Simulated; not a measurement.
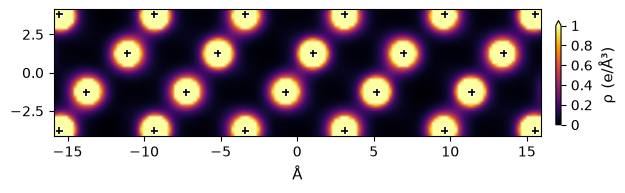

The valence electron density on a plane through atoms (crosses mark nuclei in the plane).

The calculation used an electronic-structure code, DFT, PBE, PAW with the program's default frozen-core files, scalar-relativistic.

Candidates:
A. SrTiO3, a = 3.98 Å, b = 3.98 Å, c = 3.90 Å, α = 90.00°, β = 90.00°, γ = 90.00°. Space group P4/mmm; changed on purpose from its base cell (equal xx and yy strain of +2 %, PAW files); computed pressure about −2 GPa in this cell; computed without spin polarisation.
B. CdTe, a = 4.72 Å, b = 4.72 Å, c = 10.50 Å, α = 90.00°, β = 90.00°, γ = 120.00°. Space group P3₁21; a structure from a database of computed crystals, not necessarily the ambient phase; changed on purpose from its base cell (equal xx and yy strain of +2 %, PAW files).
C. Bi2Te3, a = 4.39 Å, b = 4.39 Å, c = 31.11 Å, α = 90.00°, β = 90.00°, γ = 120.00°. Space group R-3m; changed on purpose from its base cell (zz strain of +2 %, PAW files).

> Which candidate gave the map?

Candidate C: Bi2Te3 on the (110) plane of the conventional cell, which holds Bi and Te. Bi–Te (3.09 Å): ρ at the midpoint is about 0.28 e/Å³. Bi–Te (3.27 Å): the density is about 0.2 e/Å³ at the midpoint.

Run times: 3 timed runs behind this (inputs of 5 to 6 atoms) took 2.8 to 23 s of wall time each, on 2 threads of Intel Xeon Platinum 8488C (Sapphire Rapids). Launch command: `dft run input.yaml --threads 2 --pin off --max-ram 6144MiB --backend cpu --events-out ev --progress --plain --runs-dir out`. The hosts were shared, so the times are rough. The program was a development build.
